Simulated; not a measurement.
Single-point calculation, with input and output: Eu$_{4}$Bi$_{2}$O (part 1 of 2)

Eu$_{4}$Bi$_{2}$O (I4/mmm, 7 atoms in the cell), computed with DFT PBE+U, scalar-relativistic, plane waves, PAW, Ueff = 7 eV on Eu f, spin-polarised.

The structure derives from a Materials Project entry. Figures and captions count atoms from 1; the log counts them from 0 in places.

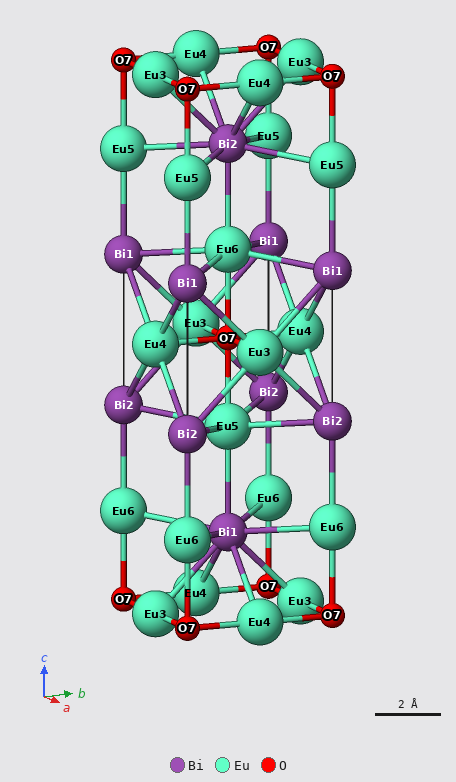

Figure 1. The input geometry (ball-and-stick view of the cell 2 times as large as that of the calculation, set on its symmetry axes, seen slightly off an axis; atoms are numbered from 1 in the order of the input). An atom can appear more than once, as a periodic image.

**The input**
```yaml
crystal:
  lattice:
    - [-2.47529909, 2.47529909, 8.60016169]
    - [2.47529909, -2.47529909, 8.60016169]
    - [2.47529909, 2.47529909, -8.60016169]
  atoms:
    - { symbol: Bi, position: [0.63973925, 0.63973925, 0.0] }
    - { symbol: Bi, position: [0.36026075, 0.36026075, 0.0] }
    - { symbol: Eu, position: [0.0, 0.5, 0.5], spin: 7.0 }
    - { symbol: Eu, position: [0.5, 0.0, 0.5], spin: 7.0 }
    - { symbol: Eu, position: [0.83585341, 0.83585341, 0.0], spin: 7.0 }
    - { symbol: Eu, position: [0.16414659, 0.16414659, 0.0], spin: 7.0 }
    - { symbol: O, position: [0.0, 0.0, 0.0] }
basis:
  ecutwfc: 420
kpoints:
  mp_grid: { grid: [6, 6, 6] }
hamiltonian:
  xc: pbe
  hubbard: { sites: [{ species: Eu, l: f, u_eff: 7.0 }] }
scf:
  occupations: { method: gaussian, width: 0.1 }
  lower_state_search: "off"
output:
  forces: true
  stress: true
  eigenvalues: true
  populations: true
  hubbard: { sites: [{ species: Eu, l: f }] }
magnetization:
  spin_polarized: true
```

Command:
```bash
dft run input.yaml --threads 8 --pin off --max-ram 14336MiB --backend cpu --events-out ev --progress --plain --runs-dir out
```

**The program's output**
```
basis.fft_grid_basis auto: the FFT boxes are laid along the combinations [[1, 0, 1], [0, 1, 1], [0, 0, 1]] of the cell's own vectors, 4.951, 4.951 and 9.285 Å long. The dense box has 36×36×64 points. Along the cell's own vectors, as sized, it would have 64×64×64, 3.16 times as many. Of the 16 symmetry operations that the crystal satisfies within crystal.symmetry.tolerance (time reversal apart; of a slab, those that keep its plane) the dense box along the cell's own vectors carries 16, and the one as laid loses 12 of those. basis.fft_grid_basis: typed keeps the cell's own vectors: state it where this run's energies or levels are differenced outside the engine with another run's, or held beside a run that keeps those vectors.
Bi: projections on atomic orbitals take those of the free atom [Xe 4f14] 5d10 6s2 6p3, of charge +0.00 (hamiltonian.pseudopotentials.projection_atoms); the dataset's partial waves leave at most 4.7e-5 of an orbital's norm unspanned inside its sphere
Eu: projections on atomic orbitals take those of the free atom [Kr 4d10] 4f7 5s2 5p6 5d0 6s2, of charge +0.00 (hamiltonian.pseudopotentials.projection_atoms); the dataset's partial waves leave at most 1.0e-3 of an orbital's norm unspanned inside its sphere
O: projections on atomic orbitals take those of the free atom [He] 2s2 2p4, of charge +0.00 (hamiltonian.pseudopotentials.projection_atoms); the dataset's partial waves leave at most 1.9e-8 of an orbital's norm unspanned inside its sphere
Engine: dft, x86_64-unknown-linux-gnu
Pseudopotentials: kind: paw
Pseudopotential: Bi, paw, valence charge 15, recommended cutoff 420 eV (normal), Bi.paw
Pseudopotential: Eu, paw, valence charge 17, recommended cutoff 420 eV (normal), Eu.paw
Pseudopotential: O, paw, valence charge 6, recommended cutoff 420 eV (normal), O.paw
Functional definition: PBE
  parameter kappa = 0.804
  parameter beta = 0.06672455060314922
  exchange = pbe_x(kappa = kappa, mu = beta*pi^2/3)
  correlation = pbe_c(beta = beta)
Crystal: 7 atoms, lattice volume = 210.776 Å³
Basis set: ecut = 420 eV, 4145 PW (Γ), FFT grids on a1+a3, a2+a3, a3, exchange–correlation on 72×72×128 points (8 copies of the dense FFT grid, shifted against one another)
Bands: 80, of which v1, the nominal top of the filled ones, is band 52 counted from 1 (51 counted from 0)
Symmetry: 16 space group operations
Space group: I4/mmm (ITA 139), of the structure as read, at distance tolerance 6.0e-5 Å
Magnetic group: BNS 139.531 (UNI 1191), of the structure as read, at distance tolerance 6.0e-5 Å
k-points: 30 of 216
Non-local potential: Bi, projectors of the file, l = 0: 2, l = 1: 2, l = 2: 2, l = 3: 2
Non-local potential: Eu, projectors of the file, l = 0: 3, l = 1: 2, l = 2: 2, l = 3: 3
Non-local potential: O, projectors of the file, l = 0: 2, l = 1: 2, l = 2: 1
PAW form: soft (Blöchl's): semilocal exchange-correlation on the pseudo side does not see the compensation charge
PAW one-centre angular grid: Bi, 590 points (default); XC on 64 Gauss nodes
PAW one-centre angular grid: Eu, 590 points (default); XC on 64 Gauss nodes
PAW one-centre angular grid: O, 110 points (default); XC on 64 Gauss nodes
Initial density: superposition of atomic densities (chi_scale 0.1, normalization cell, long waves kept (reshape's long-wave potential 0.79 eV rms))
Starting moments: Σ|m| = 28 μB on 4 of 7 sites
Initial wavefunctions: pseudopotential atomic-orbital guess
Functional: x = pbe(κ = 0.804, μ = 0.2195149727645171), c = pbe(β = 0.06672455060314922)
SCF iter   1: F=—  HF=-60425.639423 eV  |F-HF|=—  |Δ(HF+E_count)|=         —  Δρ=2.75e-1 (↑2.75e-1 ↓2.16e-1)  dr2=1.31e1  dr2_m=1.16e2  M=28.000 μB ∫|m|=29.228 μB  β_m=1.00  ethr=3.10e-3  ⟨swp⟩=6.3  Hψ=20425  notcnv=0
preconditioner: auto → Kerker (q_TF=auto, 2.425 Å⁻¹)  [metal: Δε(μ)=0.047 eV  Ē_g=16.486 eV  σ=0.100 eV  W_gap=0.25  n_scr=50 (ndim 8)  ℏωp=25.1 eV  f_vac=0.000  D(μ)=0.16/eV (n_scr^D=0)]
spin=Collinear: Kerker preconditioning applied to the charge; magnetization (m = ρ↑ − ρ↓) channel mixes plain (no charge-response kernel on spin).
SCF iter   2: F=—  HF=-60400.071609 eV  |F-HF|=—  |Δ(HF+E_count)|=    2.56e1  Δρ=4.72e-2 (↑4.72e-2 ↓2.29e-2)  dr2=5.38e0  dr2_m=1.96e0  M=28.000 μB ∫|m|=28.834 μB  β_m=1.00  ethr=3.10e-3  ⟨swp⟩=4.3  Hψ=12904  notcnv=0  defer=512
preconditioner: auto → Resta (q_TF=auto, 2.425 Å⁻¹)  ε∞=3.3  [insulator: Δε(μ)=0.239 eV  Ē_g=16.477 eV  σ=0.100 eV  W_gap=0.91  n_scr=50 (ndim 8)  ℏωp=25.1 eV  f_vac=0.000  D(μ)=0.02/eV (n_scr^D=0)  ε∞_Penn≈3.3]
spin=Collinear: Resta preconditioning applied to the charge; magnetization (m = ρ↑ − ρ↓) channel mixes plain (no charge-response kernel on spin).
SCF iter   3: F=—  HF=-60409.094165 eV  |F-HF|=—  |Δ(HF+E_count)|=    9.02e0  Δρ=1.11e-2 (↑1.11e-2 ↓6.91e-3)  dr2=1.23e0  dr2_m=3.46e-2  M=28.000 μB ∫|m|=28.710 μB  β_m=1.00  ethr=3.10e-3  ⟨swp⟩=4.9  Hψ=12681  notcnv=0  defer=501
SCF iter   4: F=—  HF=-60420.196591 eV  |F-HF|=—  |Δ(HF+E_count)|=    1.11e1  Δρ=5.09e-3 (↑4.92e-3 ↓5.09e-3)  dr2=1.29e-1  dr2_m=3.06e-2  M=28.000 μB ∫|m|=28.703 μB  β_m=0.30  ethr=1.18e-3  ⟨swp⟩=6.4  Hψ=13303  notcnv=0  defer=545
SCF iter   5: F=—  HF=-60427.484364 eV  |F-HF|=—  |Δ(HF+E_count)|=    7.29e0  Δρ=6.30e-3 (↑2.60e-3 ↓6.30e-3)  dr2=5.31e-2  dr2_m=3.45e-2  M=28.000 μB ∫|m|=28.673 μB  β_m=0.30  ethr=1.24e-4  ⟨swp⟩=4.2  Hψ=10284  notcnv=0  defer=520
Mixer restart at iter 5: flushing history
spin-set hold released at iteration 5 (site moments contracting): the magnetisation degrees of freedom join the quasi-Newton model from the next iteration; the mixer history was flushed
SCF iter   6: F=—  HF=-60430.202402 eV  |F-HF|=—  |Δ(HF+E_count)|=    2.72e0  Δρ=6.25e-3 (↑3.54e-3 ↓6.25e-3)  dr2=2.32e-2  dr2_m=4.47e-2  M=28.000 μB ∫|m|=28.658 μB  β_m=0.62  ethr=5.11e-5  ⟨swp⟩=5.2  Hψ=10205  notcnv=0  defer=545
SCF iter   7: F=—  HF=-60433.254532 eV  |F-HF|=—  |Δ(HF+E_count)|=    3.05e0  Δρ=2.57e-3 (↑2.57e-3 ↓2.04e-3)  dr2=3.56e-3  dr2_m=9.77e-3  M=28.000 μB ∫|m|=28.645 μB  β_m=0.73  ethr=2.23e-5  ⟨swp⟩=5.9  Hψ=12358  notcnv=0  defer=566
SCF iter   8: F=—  HF=-60433.266583 eV  |F-HF|=—  |Δ(HF+E_count)|=   1.21e-2  Δρ=1.28e-3 (↑1.28e-3 ↓7.29e-4)  dr2=4.31e-3  dr2_m=1.24e-3  M=28.000 μB ∫|m|=28.648 μB  β_m=0.70  ethr=3.42e-6  ⟨swp⟩=4.5  Hψ=9573  notcnv=0  defer=583
SCF iter   9: F=—  HF=-60433.266029 eV  |F-HF|=—  |Δ(HF+E_count)|=   5.54e-4  Δρ=3.90e-4 (↑3.90e-4 ↓2.49e-4)  dr2=4.85e-4  dr2_m=8.74e-5  M=28.000 μB ∫|m|=28.653 μB  β_m=0.64  ethr=3.42e-6  ⟨swp⟩=3.9  Hψ=9524  notcnv=0  defer=557
SCF iter  10: F=—  HF=-60433.265932 eV  |F-HF|=—  |Δ(HF+E_count)|=   9.73e-5  Δρ=7.23e-5 (↑6.77e-5 ↓7.23e-5)  dr2=3.16e-5  dr2_m=1.95e-6  M=28.000 μB ∫|m|=28.654 μB  β_m=0.57  ethr=4.67e-7  ⟨swp⟩=2.1  Hψ=6704  notcnv=0  defer=550
SCF iter  11: F=—  HF=-60433.266044 eV  |F-HF|=—  |Δ(HF+E_count)|=   1.12e-4  Δρ=3.10e-5 (↑2.33e-5 ↓3.10e-5)  dr2=5.57e-6  dr2_m=4.01e-7  M=28.000 μB ∫|m|=28.654 μB  β_m=0.78  ethr=3.04e-8  ⟨swp⟩=2.1  Hψ=7304  notcnv=0  defer=550
SCF iter  12: F=—  HF=-60433.266049 eV  |F-HF|=—  |Δ(HF+E_count)|=   5.11e-6  Δρ=2.23e-5 (↑2.23e-5 ↓1.25e-5)  dr2=2.55e-6  dr2_m=1.77e-7  M=28.000 μB ∫|m|=28.655 μB  β_m=0.65  ethr=5.36e-9  ⟨swp⟩=2.2  Hψ=6485  notcnv=0  defer=549
SCF iter  13: F=—  HF=-60433.266049 eV  |F-HF|=—  |Δ(HF+E_count)|=   8.65e-8  Δρ=3.89e-6 (↑3.62e-6 ↓3.89e-6)  dr2=1.36e-7  dr2_m=1.03e-8  M=28.000 μB ∫|m|=28.655 μB  β_m=0.72  ethr=2.46e-9  ⟨swp⟩=2.0  Hψ=7279  notcnv=0  defer=549
SCF iter  14: F=-60433.266049 eV  HF=-60433.266049 eV  |F-HF|=2.84e-9  |Δ(HF+E_count)|=   7.59e-8  Δρ=2.54e-6 (↑1.84e-6 ↓2.54e-6)  dr2=4.59e-8  dr2_m=1.45e-9  M=28.000 μB ∫|m|=28.655 μB  ethr=9.62e-11  ⟨swp⟩=20.9  Hψ=31989  notcnv=0
SCF 1 converged in 14 iterations: F = -60433.266049 eV  dr2 = 4.59e-8
  greatest PAW one-centre occupation: 1.000 electrons in one spin orbital (limit 2), on the Eu atom at site 3 (counted from 0), in its partial waves of l = 0
```

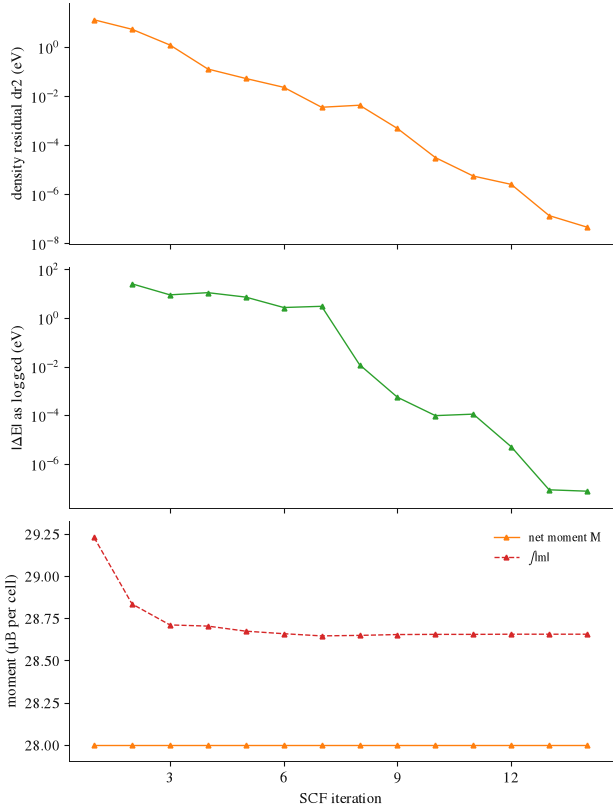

Figure 2. Convergence of the self-consistent field: density residual dr2, size of the energy change and magnetic moment against the SCF iteration. The residual falls almost steadily, with no more than small rises. The net moment stays at 28.0 μB per cell.

```
SCF converged after 14 iterations
Magnetization: 28.0000 μB (66.0000 up, 38.0000 down)
Absolute magnetization: 28.6596 μB (∫|ρ↑−ρ↓|, with the PAW one-centre terms)
Spin contamination: 0.0593 ħ² per cell (⟨S²⟩ above its minimum at these occupations)
Per-site moments (μB) at R_I (Å): [(-0.09800653374163239, 1.3914561257012878), (-0.09800653374163257, 1.3914561257012878), (6.718444298433524, 1.021060874625), (6.7184442984335275, 1.021060874625), (6.855454441002316, 1.1646419522612628), (6.855454441002318, 1.1646419522612632), (-0.09126432468977277, 1.021060874625)]
Free energy (F): -60433.266049 eV
Harris-Foulkes:  -60433.266049 eV  (|F-HF|=2.84e-9)
Internal energy: -60433.265023 eV  (E = F + TS)
E sigma→0 (E₀):  -60433.265536 eV
Entropy (-TS):   -0.001025 eV (-0.146 meV/atom)
Fermi energy:    10.849549 eV
--- Per-component energies (eV) ---
  E_band       = -254.412393
  E_kinetic    = 2187.150867
  E_local      = -12002.889485  (includes V_loc(G=0)·N_el)
  E_nonlocal   = 3086.198485
  E_hartree    = 4642.692846
  E_xc         = -1083.227020
  E_vxc        = -1192.354297  (∫ρ·V_xc dr)
  E_hubbard    = 0.489509  (on-site DFT+U / exact-exchange correction)
  E_vhub       = -96.831945  (the Hubbard potential's part of the band-sum identity)
  E_paw        = -47054.466530  (= ΣΔE_a)
  E_vpaw       = -1521.081784  (= ΣTr[D̂ρ^β])
  E_aug_tail   = 0.001519  (compensation charges beyond the density's cutoff)
  E_ewald      = -10209.215215
  E_smearing   = -0.001025  (= −TS)
  E_closure    = -0.000000  (closes the sum)
  Σ components = -60433.266049   (vs F -60433.266049, Δ=0.00e0)
--- Forces (eV/Å), atoms counted from 1 ---
  atom   1  Bi     0.00000000     0.00000000     0.05513759
  atom   2  Bi    -0.00000000     0.00000000    -0.05513759
  atom   3  Eu     0.00000000     0.00000000     0.00000000
  atom   4  Eu     0.00000000     0.00000000     0.00000000
  atom   5  Eu     0.00000000    -0.00000000    -0.14758057
  atom   6  Eu     0.00000000     0.00000000     0.14758057
  atom   7  O     -0.00000000     0.00000000     0.00000000
  max |Σ_I F_I| component: 5.55e-17 eV/Å
--- Stress (GPa, compression-positive) ---
        1.938301       0.000000       0.000000
        0.000000       1.938301       0.000000
        0.000000      -0.000000       1.631462
  P = ⅓ Tr σ = 1.8360 GPa (18.360 kbar)
--- Band table (eV; the first three rows and the last of 60) ---
```

Timing: the PBE+U single point behind this (7 atoms in its input) took 6 s of wall time on 8 threads of AMD EPYC 9R45 (Zen 5), with a peak memory of 1.8 GiB. The host was shared, so the time is rough. The program was a development build.
